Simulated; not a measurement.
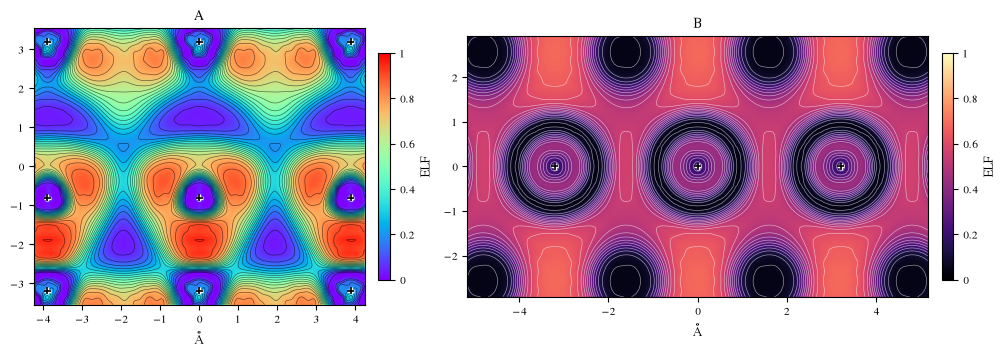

The electron localisation function of 2 systems, each on a plane through atoms (crosses mark nuclei in the plane).

All numbers below come from DFT PBE, scalar-relativistic, plane waves, PAW.

System 1: AlP, the (010) plane of the conventional cell. Space group P6₃mc; a structure from a database of computed crystals, not necessarily the ambient phase.

```cif
data_structure
_symmetry_space_group_name_H-M 'P 1'
_symmetry_Int_Tables_number 1
_cell_length_a 3.8876
_cell_length_b 3.8876
_cell_length_c 6.3808
_cell_angle_alpha 90.000
_cell_angle_beta 90.000
_cell_angle_gamma 120.000
_cell_volume 83.52
loop_
_atom_site_label
_atom_site_type_symbol
_atom_site_fract_x
_atom_site_fract_y
_atom_site_fract_z
_atom_site_occupancy
Al1 Al 0.33333 0.66667 0.00005 1
Al2 Al 0.66667 0.33333 0.50005 1
P1 P 0.33333 0.66667 0.37495 1
P2 P 0.66667 0.33333 0.87495 1
```

System 2: Mg, the (010) plane of the conventional cell. Space group P6₃/mmc; a structure from a database of computed crystals, not necessarily the ambient phase.

Match each panel to its system.

Answer. Panel A is system 1, AlP: the plane holds Al and P. Al–P (2.39 Å): the ELF peaks at about 0.95 between the atoms, as expected for a covalent bond. Panel B is system 2, Mg: the plane holds Mg.

Of two timed runs behind this (PBE cell relaxation; inputs of 2 to 4 atoms), the shorter took 6.6 s of wall time and the longer 10 s, on 2 to 8 threads of Arm Neoverse V1 or Intel Xeon at 2.7 GHz. Launch command of the longer: `dft run input.yaml --threads 2 --pin off --max-ram 5120MiB --backend cpu --events-out ev --progress --plain --runs-dir out`. The hosts were shared, and the program was a development build.
